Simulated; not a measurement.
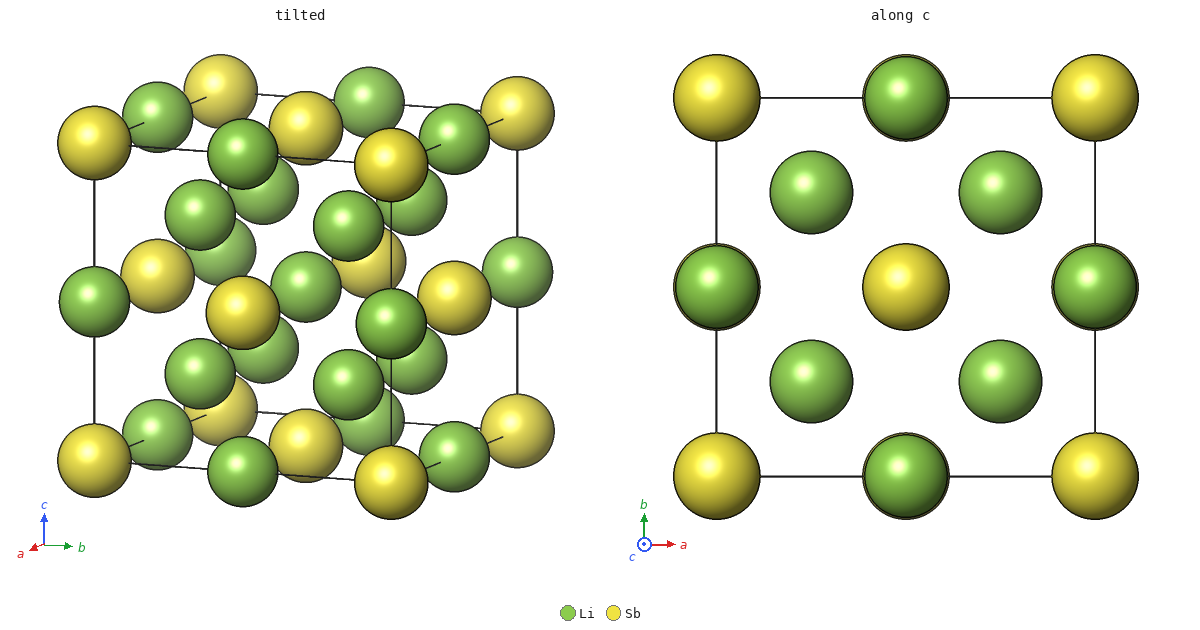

We look at a spheres-only model of the crystal slightly off an axis and along the c axis. Lines trace the edges of the conventional unit cell. Cell: a = 6.609 Å, b = 6.609 Å, c = 6.609 Å, α = 90.00°, β = 90.00°, γ = 90.00°.

- Composition: Li3Sb.
- Its lattice is face-centred cubic, its space group Fm-3m (No. 225).
- Structure type: D0₃ (BiF₃ or Fe₃Al type).
- One cell contains 12 Li, 4 Sb, 16 atoms in all.
- Every Sb atom has 14 Li at about 2.9 to 3.3 Å as neighbours.

Provenance: a structure as deposited in the Crystallography Open Database. The cell was then strained or its atoms displaced on purpose. It was run through an electronic-structure code as a DFT input.

Time and hardware: a run of the r2SCAN single point behind this (4 atoms in its input) needed 6 s of wall time on one thread of Arm Neoverse V2, with a peak memory of 0.53 GiB. The host was shared, and the program was a development build.
